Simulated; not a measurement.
Sr2NiWO6

```yaml
crystal:
  lattice:
    - [5.55710, 0.00000, 0.00000]
    - [0.00000, 5.55710, 0.00000]
    - [0.00000, 0.00000, 7.91310]
  atoms:
    - { symbol: Sr, position: [0.00000, 0.50000, 0.25000] }
    - { symbol: Sr, position: [0.50000, 0.00000, 0.75000] }
    - { symbol: Sr, position: [0.50000, 0.00000, 0.25000] }
    - { symbol: Sr, position: [0.00000, 0.50000, 0.75000] }
    - { symbol: Ni, position: [0.00000, 0.00000, 0.00000] }
    - { symbol: Ni, position: [0.50000, 0.50000, 0.50000] }
    - { symbol: W, position: [0.00000, 0.00000, 0.50000] }
    - { symbol: W, position: [0.50000, 0.50000, 0.00000] }
    - { symbol: O, position: [0.29162, 0.22509, 0.00000] }
    - { symbol: O, position: [0.79162, 0.72509, 0.50000] }
    - { symbol: O, position: [0.77491, 0.29162, 0.00000] }
    - { symbol: O, position: [0.27491, 0.79162, 0.50000] }
    - { symbol: O, position: [0.20838, 0.27491, 0.50000] }
    - { symbol: O, position: [0.70838, 0.77491, 0.00000] }
    - { symbol: O, position: [0.22509, 0.70838, 0.00000] }
    - { symbol: O, position: [0.72509, 0.20838, 0.50000] }
    - { symbol: O, position: [0.00000, 0.00000, 0.25788] }
    - { symbol: O, position: [0.50000, 0.50000, 0.75788] }
    - { symbol: O, position: [0.00000, 0.00000, 0.74212] }
    - { symbol: O, position: [0.50000, 0.50000, 0.24212] }
```

Space group I4/m; spin-polarised.

Computed with an electronic-structure code, DFT r2SCAN, scalar-relativistic, plane waves, PAW.

The density is the valence pseudo-density of a PAW calculation; it isn't the true density close to the nuclei.

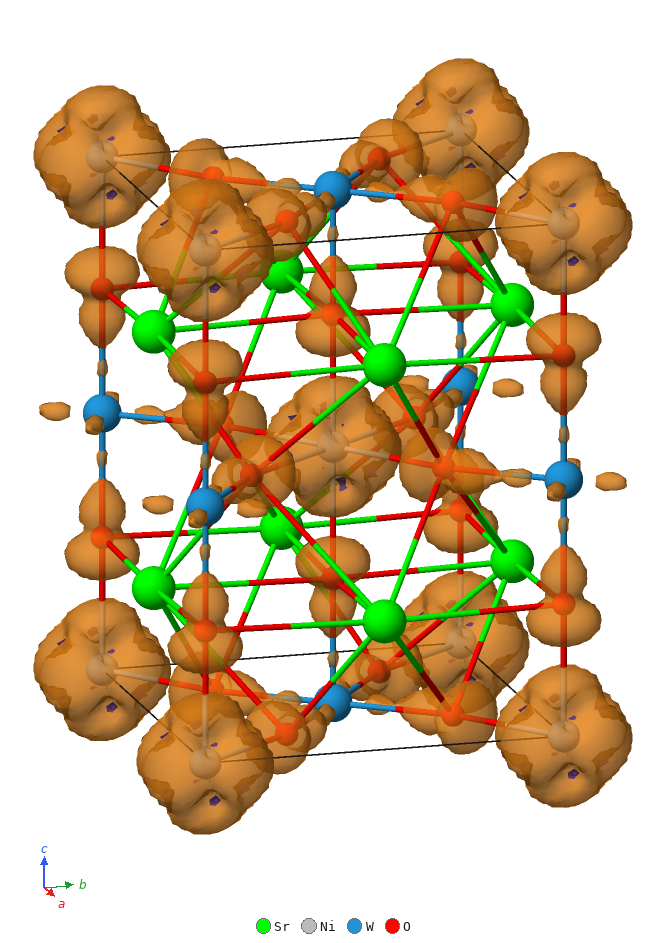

Figure 1. Isosurfaces of the spin density at +0.02 (orange) and −0.02 e/Å³ (purple), seen slightly off an axis. Sticks mark near contacts.

Question: Where is the spin, and how is it ordered?

Answer: The spin density sits on Ni: +1.7 μB (×2) in one cell of 20 atoms, with smaller moments on other sites: O (up to +0.05 μB): parallel moments, as they must be, since the calculation's own cell holds one magnetic site. The cell of the calculation (10 atoms) carries 2.0 μB of net spin moment.

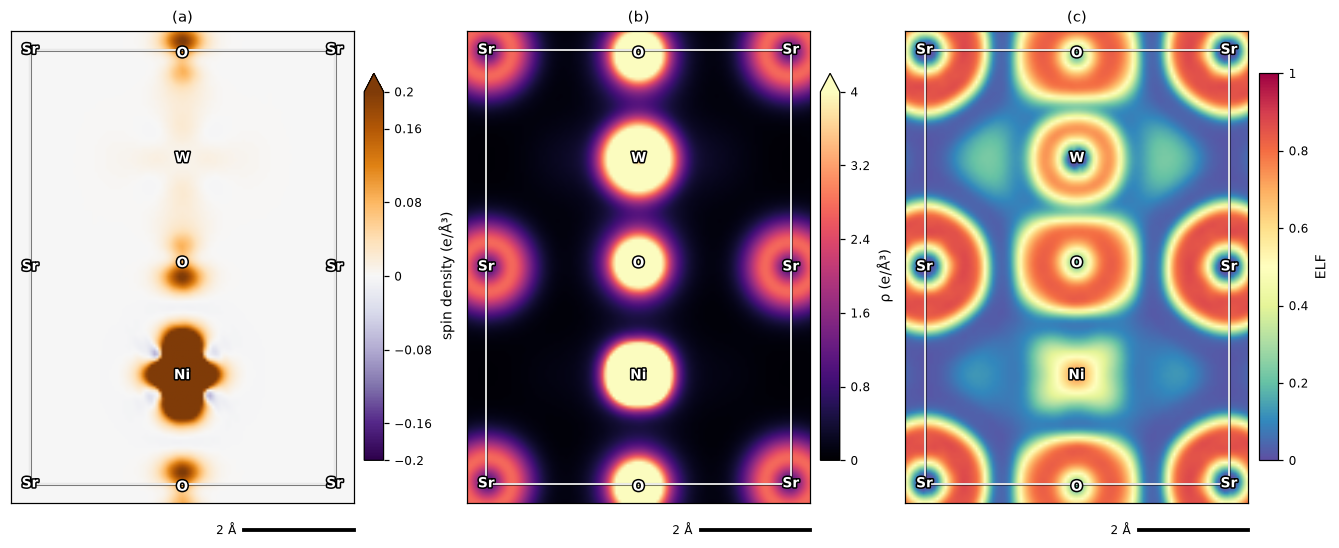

Figure 2. (a) spin density (up minus down); (b) valence electron density; (c) electron localisation function on the (010) plane of the conventional cell.

Question: Interpret the plot.

Answer: The plane passes through Sr, Ni, W and O nuclei.
W–O (1.92 Å): ρ is about 1.1 e/Å³ halfway; the ELF peaks at about 0.80 in the valence shell of O, 0.6 Å from its nucleus, and drops to about 0.25 between the two atoms.
Ni–O (2.04 Å): ρ at the midpoint is about 0.47 e/Å³; the ELF peaks at about 0.85 in the valence shell of O, 0.6 Å from its nucleus, and is about 0.15 at the midpoint: no shared electron pair shows on this line.
Sr–O (2.78 Å): the density is about 0.14 e/Å³ at the midpoint; the ELF is about 0.05 at the midpoint: an ionic contact with no shared pair.
Between the atoms the lowest density in this plane is 0.04 e/Å³.
The features right at Sr, Ni and W lie inside the PAW spheres, where the map follows smoothed inner orbitals and isn't to be read closely.

Question: Does the calculation give a band gap?

Answer: It is gapped, with a Kohn–Sham gap of 2.3 eV on the k-point mesh (the band edges may lie off the mesh, which would make the gap smaller).

Timing: the r2SCAN relaxation behind this (10 atoms in its input) took 5.2 min on 2 threads of virtual AMD Turin (Zen 5), with a peak memory of 1.9 GiB. The command was `dft run input.yaml --threads 2 --pin off --max-ram 5120MiB --backend cpu --events-out ev --progress --plain --runs-dir out`. The host was shared, so the time is rough. The program was a development build.
